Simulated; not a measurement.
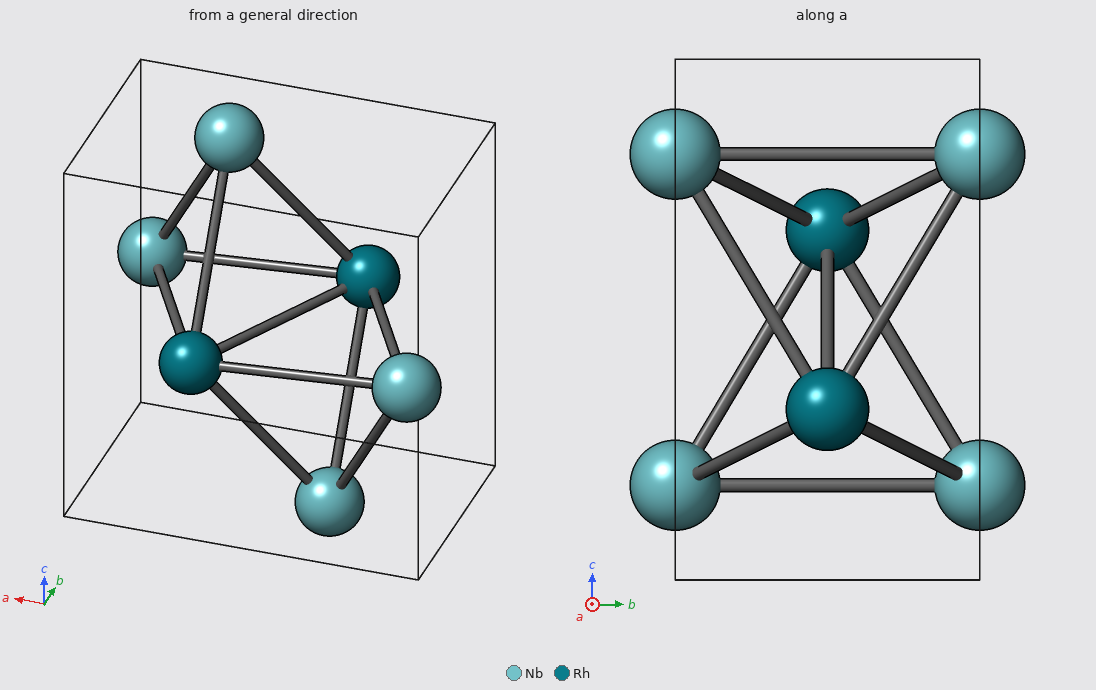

View from a general direction and along the a axis, drawn as a ball-and-stick model. The frame is the conventional unit cell; atoms at its boundary are shown with their periodic copies.

Unit-cell dimensions: a = 4.510 Å, b = 2.813 Å, c = 4.808 Å, α = 90.00°, β = 90.00°, γ = 90.00°.

Connected in the drawing: Nb–Nb up to 3.14 Å, Nb–Rh up to 3.07 Å, Rh–Rh up to 3.13 Å (cut-off distances).

What ratio of elements does the structure have?

NbRh. The cell holds 2 Nb, 2 Rh, counting shared atoms by their share.

What space-group symmetry does the structure have?

Pmma (No. 51), with Nb on 2e and Rh on 2f.

In how many dimensions do the bonds extend?

The bonds build a three-dimensional framework.

It goes back to a structure as deposited in the Crystallography Open Database. Earlier steps of the study may have refined or changed the cell and positions. It went into a calculation with the program.

At this level of theory the cell isn't at rest (force components up to 0.6 eV/Å), so its distances can differ from those at equilibrium, the more so the softer the solid.

A run of the PBEsol single point behind this (4 atoms in its input) took 2.8 s on one thread of virtual AMD Turin (Zen 5), with a peak memory of 0.39 GiB. Launch command: `dft run input.yaml --threads 1 --pin off --max-ram 2560MiB --backend cpu --events-out ev --progress --plain --runs-dir out`. The host was shared with other jobs. The program was a development build.
